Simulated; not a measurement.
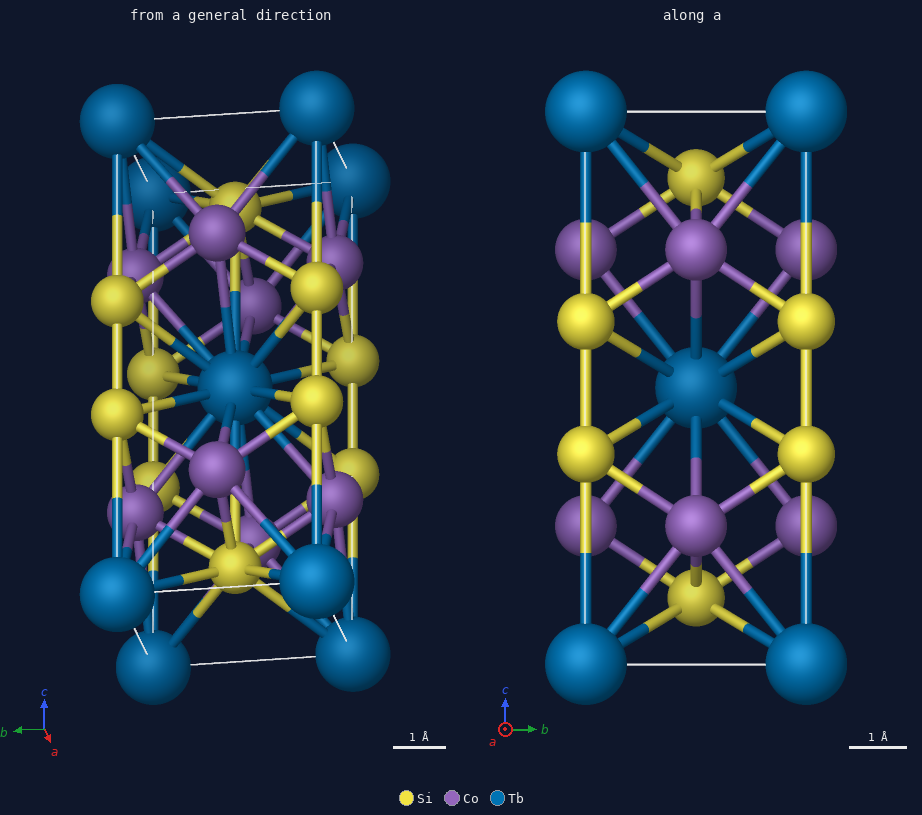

We look at a ball-and-stick model of the crystal from a general direction and along the a axis. The conventional unit cell is drawn as a box.

> Work out the formula from the picture.

TbCo₂Si₂. The cell holds 2 Tb, 4 Co, 4 Si, counting shared atoms by their share.

> What lattice type does the structure have?

Body-centred tetragonal.

> Identify the space group.

I4/mmm (No. 139), with Si on 4e, Co on 4d and Tb on 2a.

> Which known structure type is this?

ThCr₂Si₂ type.

Where the cell comes from: a structure as deposited in the Crystallography Open Database, scaled to 100.6 % of the listed volume. No relaxation was applied. A calculation with the program used it as input.

The run behind this (5 atoms in its input) took 6.7 min on one thread (processor not recorded). The program was a development build.
